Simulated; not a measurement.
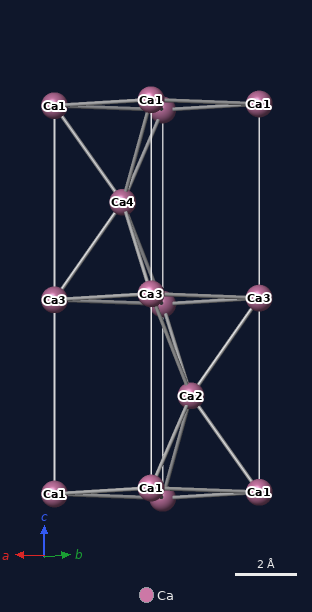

The starting point is a crystal of Ca (set up in P6_3/mmc). A ball-and-stick model of the cell of the calculation, seen from a free direction.

Computed with DFT PBE, scalar-relativistic, plane waves, PAW. Set-up: plane-wave cutoff 420 eV; k-point mesh 12 × 12 × 4; occupations gaussian; smearing width 0.1 eV; no spin polarisation.

The variant: Every calcium atom is replaced by barium, which gives Ba. Cell and atoms are relaxed again (to zero pressure within 0.1 GPa, forces under 0.01 eV/Å).

Input
```yaml
crystal:
  lattice:
    - [4.4969949539, 0.0, 0.0]
    - [-2.2484974769, 3.8945118708, 0.0]
    - [0.0, 0.0, 14.7608840303]
  atoms:
    - { symbol: Ba, position: [0.0, 0.0, 0.0] }
    - { symbol: Ba, position: [0.3333333333, 0.6666666667, 0.25] }
    - { symbol: Ba, position: [0.0, 0.0, 0.5] }
    - { symbol: Ba, position: [0.6666666667, 0.3333333333, 0.75] }
basis:
  ecutwfc: 420
kpoints:
  mp_grid: { grid: [12, 12, 4] }
hamiltonian:
  xc: pbe
scf:
  occupations: { method: gaussian, width: 0.1 }
output:
  forces: true
  stress: true
  eigenvalues: true
relax:
  adjacent_minimum: "off"
  f_tol: 0.01
  max_steps: 60
  cell: { stress_tol: 0.1 }
```

Launched with:
```bash
dft run input.yaml --threads 1 --pin off --max-ram 2560MiB --backend cpu --events-out ev --progress --plain --runs-dir out
```

Q: What is the effect?

A: The volume per atom goes from 42.23 to 64.47 Å³. It is metallic before and after. The volume changes by +52.7 %, with a = b 3.902 → 4.496 Å (+15.2 %), c 12.809 → 14.733 Å (+15.0 %). The space group stays P6_3/mmc (No. 194).

Drawn alike, the variant:

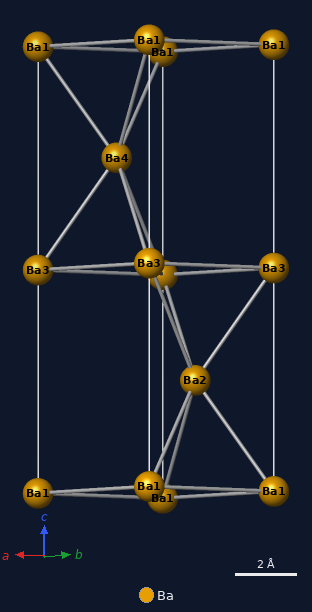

Run times: of two of the runs behind this (PBE cell relaxation; inputs of 4 atoms), the shorter took 24 s of wall time and the longer 55 s, on one thread of Arm Neoverse V2 or Intel Xeon 6975P-C (Granite Rapids). The hosts were shared with other jobs. The program was a development build.
